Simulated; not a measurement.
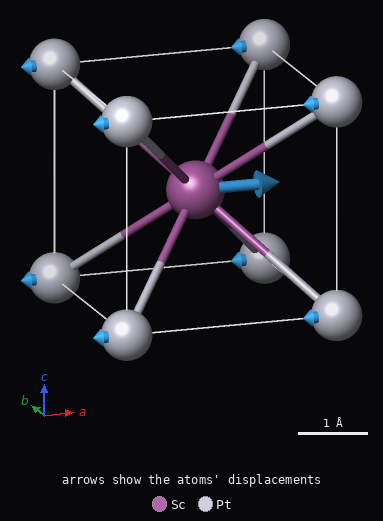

One vibrational mode of crystalline ScPt at the zone centre. The blue arrows are the displacements of the atoms (eigenvector over the root of the mass), of arbitrary overall length and sign. The picture is a ball-and-stick view of the cell of the calculation, seen from a free direction.

These are results of DFT PBEsol, scalar-relativistic, plane waves, PAW, not measurements. Settings: plane-wave cutoff 420 eV; k-point mesh 14 × 14 × 14; occupations fermi dirac; smearing width 0.15 eV; no spin polarisation.

The frequencies depend somewhat on the k-mesh and the smearing.

### What mode is this, and where does it lie in the spectrum?

This is the T₁u mode (triply degenerate; one member of the set is drawn) at 169 cm⁻¹, the only optical level, infrared-active by symmetry. The Sc sublattice moves against the Pt sublattice, along a; the kinetic energy is shared as Sc 81 %, Pt 19 %. In this calculation the crystal has no gap, so free carriers would screen its infrared response.

A run of the PBEsol phonon calculation behind this took 15 s of wall time on one thread of AMD EPYC 9R45 (Zen 5), with a peak memory of 0.89 GiB. Command: `dft run input.yaml --threads 1 --pin off --max-ram 3072MiB --backend cpu --events-out ev --progress --plain --runs-dir out`. The host was shared, and the program was a development build.
